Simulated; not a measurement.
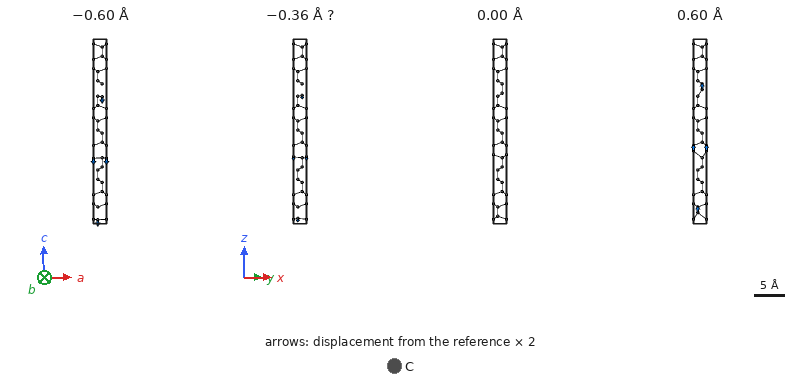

A scan of a crystal of C (R-3m): a C atom (one in each cell of 10 atoms) is moved along Cartesian [0 0 1], all else fixed. A ball-and-stick model of the conventional cell (3 times the calculation's cell), seen along the b axis. Blue arrows: displacements from the reference. Lengths and directions refer to the drawn axes.

Computed with DFT LDA, scalar-relativistic, plane waves, PAW. Settings: plane-wave cutoff 420 eV; k-point mesh 12 × 12 × 12; occupations gaussian; smearing width 0.05 eV; no spin polarisation. Energies (free energies at the smearing named) are counted from the relaxed crystal.

```tsv
displacement (Å)	E − E(ref) (eV/cell)
−0.60	5.28
−0.48	3.73
−0.36	?
−0.24	1.14
−0.12	0.31
0.00	0.00
0.24	1.70
0.36	4.36
0.48	9.05
0.60	17.07
```

Fill in the missing row.

A straight line between the two neighbours gives 2.44 eV/cell. A cubic through the four nearest rows (−0.60, −0.48, −0.24, −0.12) gives, with Lagrange weights, (−0.1667)(5.28) + (0.6667)(3.73) + (0.6667)(1.14) + (−0.1667)(0.31) = 2.31 eV/cell. The calculation gives 2.32 eV/cell, so the cubic is 0.01 eV/cell too low and the straight line 0.12 eV/cell too high, as the curve bends upwards here.

The whole profile:

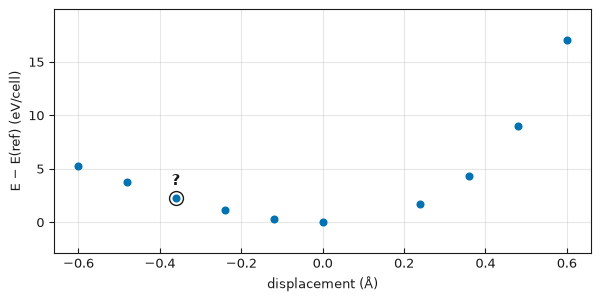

Run times: 10 of the runs behind this (LDA single point; inputs of 10 atoms) took 12 to 23 s of wall time each (median 15 s), on 2 threads of Arm Neoverse V2. Launch command: `dft run input.yaml --threads 2 --pin off --max-ram 5120MiB --backend cpu --events-out ev --progress --plain --runs-dir out`. The hosts were shared, and the program was a development build.
